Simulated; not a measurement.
Ta2CN

Input file:

```
crystal:
  lattice:
    - [3.1726542527, 0.0, 0.0]
    - [0.0, 3.1726542527, 0.0]
    - [0.0, 0.0, 4.4969047791]
  atoms:
    - { symbol: Ta, position: [0.0, 0.0, 0.0] }
    - { symbol: Ta, position: [0.5, 0.5, 0.5] }
    - { symbol: C, position: [0.0, 0.0, 0.5] }
    - { symbol: "N", position: [0.5, 0.5, 0.0] }
basis:
  ecutwfc: 420
kpoints:
  mp_grid: { grid: [14, 14, 10] }
hamiltonian:
  xc: pbe
scf:
  occupations: { method: gaussian, width: 0.1 }
output:
  forces: true
  stress: true
  eigenvalues: true
  write_density: true
  write_potential: true
  elf: true
  volumetric_format: npy
relax:
  adjacent_minimum: "off"
  f_tol: 0.01
  max_steps: 30
  cell: { stress_tol: 0.1, fix: [volume] }
```

Run with:

```sh
dft run input.yaml --threads 1 --pin off --max-ram 2560MiB --backend cpu --events-out ev --progress --plain --runs-dir out
```

Below, planes, directions and counts refer to the conventional cell (a = 3.17 Å, b = 3.17 Å, c = 4.50 Å, α = 90.00°, β = 90.00°, γ = 90.00°).

The fields are those of the relaxed geometry.

Space group P4/mmm; a structure from a database of computed crystals, not necessarily the ambient phase; changed on purpose from its base cell (volume × 1.03, shape and atoms relaxed); computed pressure about −9 GPa in this cell; computed without spin polarisation.

These are results of DFT PBE, scalar-relativistic, plane waves, PAW, not measurements.

In a PAW calculation such maps are meaningful between the atoms, not at the nuclei.

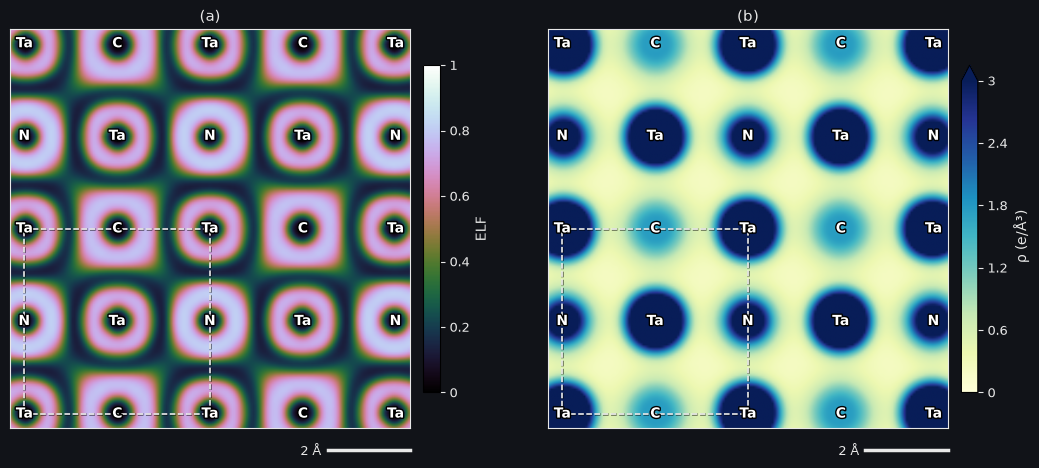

Figure 1. (a) electron localisation function; (b) valence electron density on the (110) plane of the conventional cell.

### Interpret the plot.

- The plane passes through Ta, C and N nuclei.
- Ta–N (2.24 Å): the density is about 0.5 e/Å³ at the midpoint; the ELF peaks at about 0.80 in the valence shell of N, 0.6 Å from its nucleus, and is about 0.15 at the midpoint; no localised pair shows between them.
- Ta–C (2.24 Å): ρ is about 0.55 e/Å³ halfway; the ELF peaks at about 0.75 in the valence shell of C, 0.7 Å from its nucleus, and is about 0.25 at the midpoint.
- Between the atoms the lowest density in this plane is 0.22 e/Å³.
- The features right at Ta lie inside the PAW spheres, where the map follows smoothed inner orbitals and isn't to be read closely.

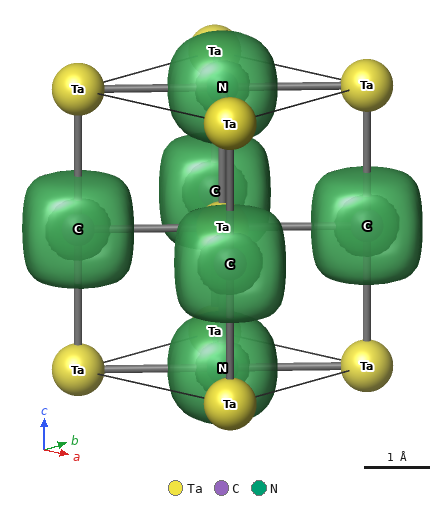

Figure 2. Isosurface of the electron localisation function at 0.65 (green), seen at an oblique angle. Core shells and regions of very low density are left out. Sticks mark near contacts.

### Where are the electrons localised?

The surface consists of one region wrapped around C (its valence shell) and one region wrapped around N (its valence shell), counted in one cell of 4 atoms. Any copies at cell faces, edges or corners count once.

### Metal or insulator at this level of theory?

It has no gap at the Fermi level in this calculation; for some compounds with open d or f shells that is a failure of the functional, or of the magnetic order tried, and not a property.

Timing: the PBE fixed-volume relaxation behind this (4 atoms in its input) needed 24 s (wall time) on one thread of Intel Xeon Platinum 8259CL (Skylake/Cascade Lake). The host was shared, and the program was a development build.
